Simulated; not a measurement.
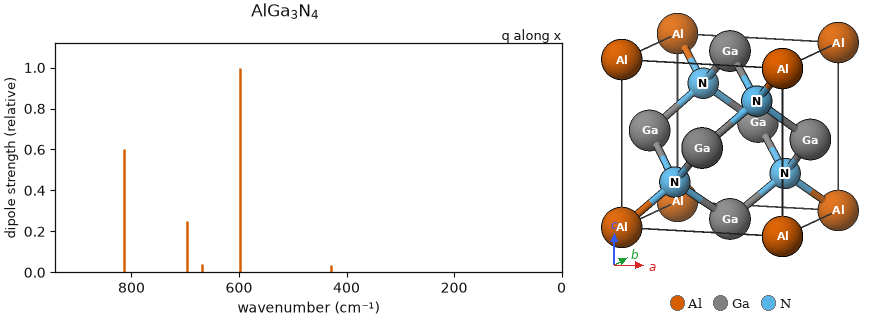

The picture above shows the polar optical modes, transverse and longitudinal, approaching the zone centre along x for AlGa₃N₄, space group P-43m (No. 215). The spectrum is scaled to its strongest line. The conventional cell is drawn beside the plot.

Structure:
```yaml
crystal:
  lattice:
    - [4.38629, 0.00000, 0.00000]
    - [0.00000, 4.38629, 0.00000]
    - [0.00000, 0.00000, 4.38629]
  atoms:
    - { symbol: Al, position: [0.00000, 0.00000, 0.00000] }
    - { symbol: Ga, position: [0.50000, 0.50000, 0.00000] }
    - { symbol: Ga, position: [0.50000, 0.00000, 0.50000] }
    - { symbol: Ga, position: [0.00000, 0.50000, 0.50000] }
    - { symbol: N, position: [0.75487, 0.75487, 0.24513] }
    - { symbol: N, position: [0.75487, 0.24513, 0.75487] }
    - { symbol: N, position: [0.24513, 0.75487, 0.75487] }
    - { symbol: N, position: [0.24513, 0.24513, 0.24513] }
```

Method: optical phonons of an insulator on the approach to the zone centre along x, y and z with the field of polar modes, imaginary frequencies are negative; plane waves with PAW datasets. Level: LDA, no spin polarisation.

```tsv
setting	value
wave cutoff	420 eV
k mesh	6×6×6
occupations	fixed
pressure	6 GPa
```

**Which of the stronger lines are transverse and which longitudinal?**

The transverse (TO, twofold) lines lie at 428.6, 598.1 and 696.7 and the longitudinal (LO) ones at 668.8 and 813.8 cm⁻¹, the same along x, y and z by the cubic symmetry.

Note: response not fully shown to be converged on the k mesh.

The computed values:

```tsv
at	frequency (cm⁻¹)	degeneracy	dipole strength ((D/Å)²/amu)
x	193.9	3	0
x	239.3	2	0.185
x	239.8	1	0.026
x	428.6	2	2.98
x	432.0	1	0.256
x	598.1	2	87.7
x	637.4	3	0
x	668.8	1	3.36
x	696.7	2	21.9
x	715.4	2	0
x	732.6	1	0
x	813.8	1	52.7
```

Cost: the LDA phonon run behind this needed 2.7 min of wall time on 2 threads of Arm Neoverse V2, with a peak memory of 1.7 GiB. Command: `dft run input.yaml --threads 2 --pin off --max-ram 6144MiB --backend cpu --events-out ev --progress --plain --runs-dir out`. The host was shared with other jobs. The program was a development build.
